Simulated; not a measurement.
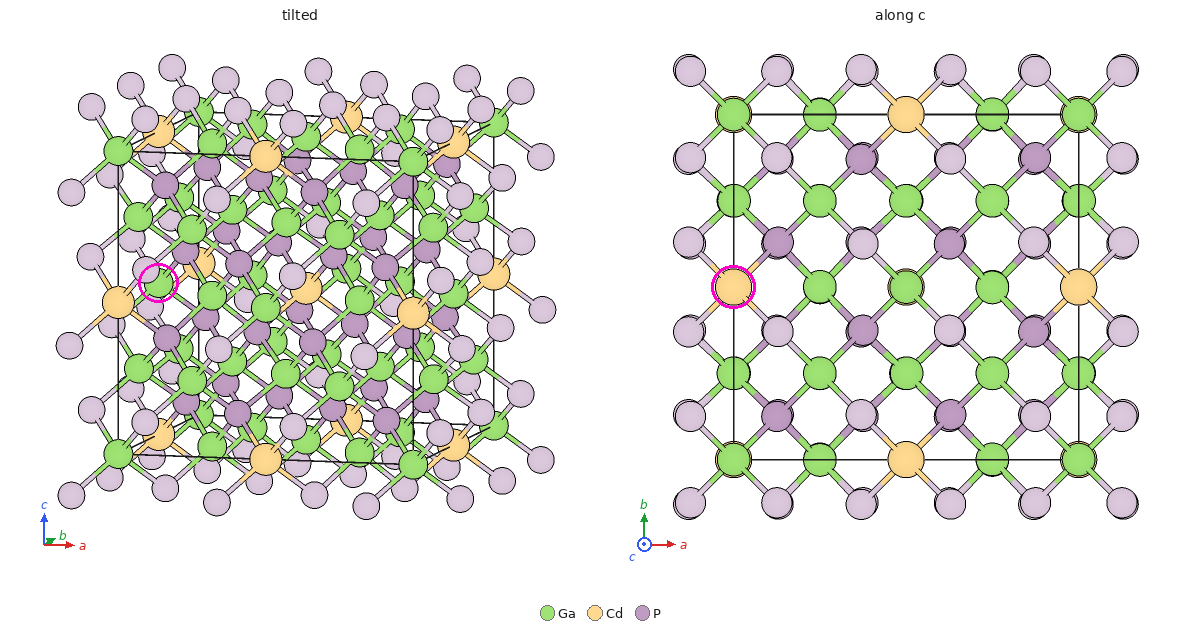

Ball-and-stick representation of a periodic structure, projected slightly off an axis and along the c axis. The edges of the drawn cell (a repeat of the simulation cell) are marked. Bonded atoms from the next cells complete the picture, in fainter colours.

The composition is CdGa$_{7}$P$_{8}$.

### Which atoms are bonded to Cd?

Each Cd has four P in a tetrahedral arrangement.

### Which atom does the ring mark, and what are its neighbours?

It is a gallium atom, bonded to four P in a tetrahedral arrangement.

### Is the bonded network molecular, chain-like, layered or three-dimensional?

The bonds build a three-dimensional framework.

The model was built from a structure listed in the Materials Project, repeated into a supercell with a point defect put in. The atoms were relaxed in a fixed cell with DFT PBE, scalar-relativistic, plane waves, PAW.

Cost: the PBE relaxation behind this (16 atoms in its input) took 1.8 min of wall time on 4 threads of Intel Xeon at 2.7 GHz, with a peak memory of 1.3 GiB. The host was shared with other jobs. The program was a development build.
